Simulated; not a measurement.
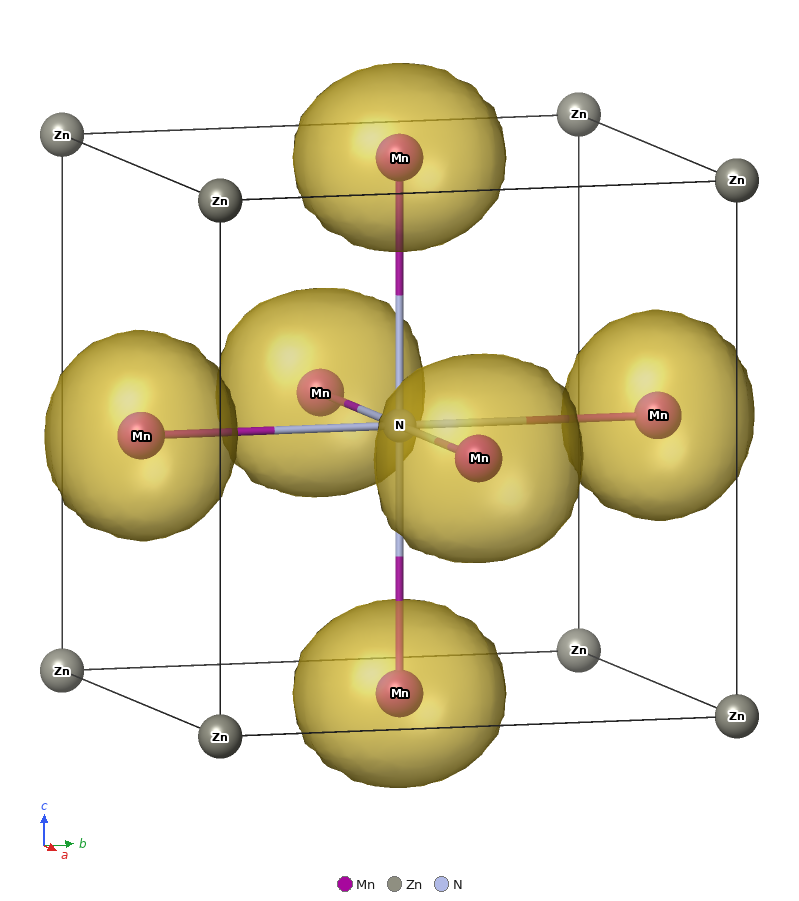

Figure 1: Mn$_{3}$ZnN. Isosurfaces of the spin density (up minus down) at +0.3 (yellow) and −0.3 e/Å³ (cyan), seen slightly off an axis. Sticks mark near contacts.

Space group Pm-3m; computed pressure about −16 GPa in this cell; the SCF solution may not be the lowest one; the program warned that another magnetic order may lie lower; spin-polarised.

Level of theory: DFT PBEsol, scalar-relativistic, plane waves, PAW.

Core electrons are frozen (PAW), and the valence fields are smoothed inside the atomic spheres.

```xyz
5
Lattice="3.9020 0.0000 0.0000 0.0000 3.9020 0.0000 0.0000 0.0000 3.9020" Properties=species:S:1:pos:R:3 pbc="T T T"
Mn    0.0000    1.9510    1.9510
Mn    1.9510    0.0000    1.9510
Mn    1.9510    1.9510    0.0000
Zn    0.0000    0.0000    0.0000
N     1.9510    1.9510    1.9510
```

Which atoms carry the moments, and with what signs?

Answer. The largest spin moments sit on Mn: +2.0 μB (×3) in one cell of 5 atoms, with smaller moments on other sites: Zn (up to −0.09 μB) and N (up to −0.12 μB): parallel moments (a ferromagnetic arrangement) in this solution. The cell of the calculation (5 atoms) carries 6.8 μB of net spin moment. Only one sign reaches the isovalue.

A run of the PBEsol single point behind this (5 atoms in its input) took 43 s of wall time on one thread of Arm Neoverse V1, with a peak memory of 0.53 GiB. Command: `dft run input.yaml --threads 1 --pin off --max-ram 2560MiB --backend cpu --events-out ev --progress --plain --runs-dir out`. The host was shared, and the program was a development build.
